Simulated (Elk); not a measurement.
## Energy of Sn along an even scaling of the cell

System: Sn (2 atoms in the cell).
Method: Kohn-Sham DFT of a periodic cell, LDA, APW+lo converged, no spin polarisation (Elk 11.2.3 (patched build)).

The 7 runs differ only in the geometry, by an even scaling of the cell at fixed fractional positions. The structure derives from a Materials Project entry.

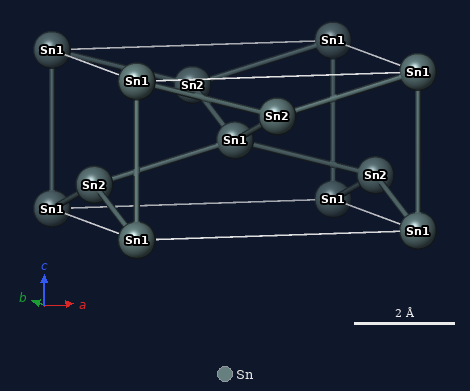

Figure 1. The structure of run 4 (ball-and-stick view of the cell 2 times as large as that of the calculation, set on its symmetry axes, seen slightly off an axis; atoms are numbered from 1 in the order of the input). An atom can appear more than once, as a periodic image.

### Input file (elk.in) of run 4
```
tasks
  0

xctype
  3

rgkmax
  10.0

gmaxvr
  20.0

lmaxapw
  10

lmaxo
  10

nrmtscf
  1.5

nxlo
  2

lorbcnd
  .true.

nempty
  8

epspot
  1e-06

epsengy
  1e-05

maxscl
  120

stype
  3

swidth
  0.001837466

tforce
  .true.

sppath
  './'

avec
  -5.55606022845 5.55606022845 3.02224274959
  5.55606022845 -5.55606022845 3.02224274959
  5.55606022845 5.55606022845 -3.02224274959

atoms
  1
  'Sn.in'
  2
  0.0000000000 0.0000000000 0.0000000000   0.000 0.000 0.000
  0.7500000000 0.2500000000 0.5000000000   0.000 0.000 0.000

ngridk
  9 9 9
```

### Species file Sn.in of run 4
```
 'Sn'                                       : spsymb
 'tin'                                      : spname
  -50.0000                                  : spzn
   216395.0922                              : spmass
  0.282843E-06    2.6000    49.2770    600    : rminsp, rmt, rmaxsp, nrmt
  17                                        : nstsp
   1   0   1   2.00000  T                   : nsp, lsp, ksp, occsp, spcore
   2   0   1   2.00000  T
   2   1   1   2.00000  T
   2   1   2   4.00000  T
   3   0   1   2.00000  T
   3   1   1   2.00000  T
   3   1   2   4.00000  T
   3   2   2   4.00000  T
   3   2   3   6.00000  T
   4   0   1   2.00000  T
   4   1   1   2.00000  F
   4   1   2   4.00000  F
   4   2   2   4.00000  F
   4   2   3   6.00000  F
   5   0   1   2.00000  F
   5   1   1   1.00000  F
   5   1   2   1.00000  F
   1                                        : apword
    0.1500   0  F                           : apwe0, apwdm, apwve
   0                                        : nlx
   5                                        : nlorb
   0   2                                    : lorbl, lorbord
    0.1500   0  F                           : lorbe0, lorbdm, lorbve
    0.1500   1  F
   1   2                                    : lorbl, lorbord
    0.1500   0  F                           : lorbe0, lorbdm, lorbve
    0.1500   1  F
   2   2                                    : lorbl, lorbord
    0.1500   0  F                           : lorbe0, lorbdm, lorbve
    0.1500   1  F
   1   2                                    : lorbl, lorbord
    0.1500   0  F                           : lorbe0, lorbdm, lorbve
   -3.1993   0  T
   2   2                                    : lorbl, lorbord
    0.1500   0  F                           : lorbe0, lorbdm, lorbve
   -0.9327   0  T
```

Command:
```bash
OMP_NUM_THREADS=2 elk
```

Run 2 has the same physical settings and fractional positions; its lattice vectors (Å) are:
```
  -2.900404    2.900404    1.577687
   2.900404   -2.900404    1.577687
   2.900404    2.900404   -1.577687
```

### Results, with one run withheld

```csv
run,volume per atom (Å³),"free energy per atom, from the lowest run given (meV)"
1,25.991,0.00
2,26.544,?
3,27.097,5.17
4,27.650,13.33
5,28.203,24.67
6,28.756,38.85
7,29.309,55.48
```

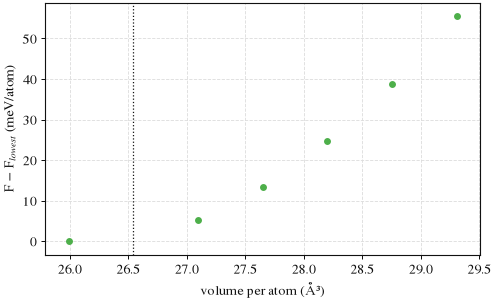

Figure 2. Free energy per atom of the runs given; the dotted line marks run 2.

Estimate the energy of run 2 from the others.

A cubic polynomial in V^(−2/3) (the Birch–Murnaghan form), fitted to the 6 runs given, misses them by at most 0.01 meV per atom. With x = V^(−2/3) − 0.10897 Å⁻², it reads F = 16.108 − 7380.1 x + 8.1887e+05 x² + 2.5827e+06 x³ (meV per atom). At run 2 it gives 0.57 meV per atom, and the run itself gives 0.58. The fit has its minimum at 26.192 Å³ per atom, where V d²F/dV² gives 59.6 GPa. Cell shape and fractional positions are held, so this is the stiffness under even scaling; the relaxed bulk modulus wasn't computed.

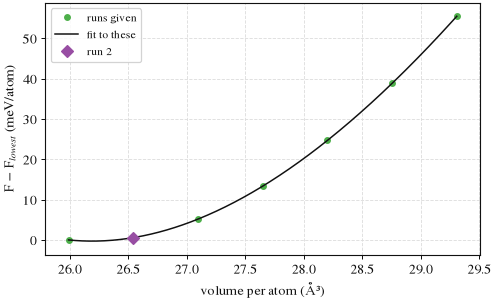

Figure 3. The fit and the withheld run.

### End of the output (run 2)
```
[...]
 electron entropic           :    -0.27186722753266E-03
 total energy                :     -12347.543988343



Charges :
 core                        :    60.00000000
 valence                     :    40.00000000
 interstitial                :    3.679381009
 muffin-tins (core leakage)
  species : 1 (Sn)
   atom 1                    :    48.16030950     (  0.6695936896E-04)
   atom 2                    :    48.16030950     (  0.6695936896E-04)
 total in muffin-tins        :    96.32061899
 total calculated charge     :    99.99986674
 total charge                :    100.0000000
 error                       :   0.1332622034E-03

┌──────────────────────────────┐
│ Self-consistent loop stopped │
└──────────────────────────────┘

Wrote STATE.OUT

Forces :
 species :    1 (Sn)
  atom :    1
   Hellmann-Feynman          :     0.00000000    0.00000000    0.00000000
   IBS                       :    -0.00000000   -0.00000000   -0.00000000
   total force               :    -0.00000000    0.00000000   -0.00000000
   total magnitude           :     0.00000000
  atom :    2
   Hellmann-Feynman          :    -0.00000000   -0.00000000    0.00000000
   IBS                       :     0.00000000    0.00000000    0.00000000
   total force               :     0.00000000   -0.00000000    0.00000000
   total magnitude           :     0.00000000
```

Cost: 7 timed runs behind this (LDA equation of state; inputs of 2 atoms) needed 2.3 to 2.7 min of wall time each (median 2.4 min), on 2 threads of Arm Neoverse V1. The hosts were shared with other jobs, which can slow a run.
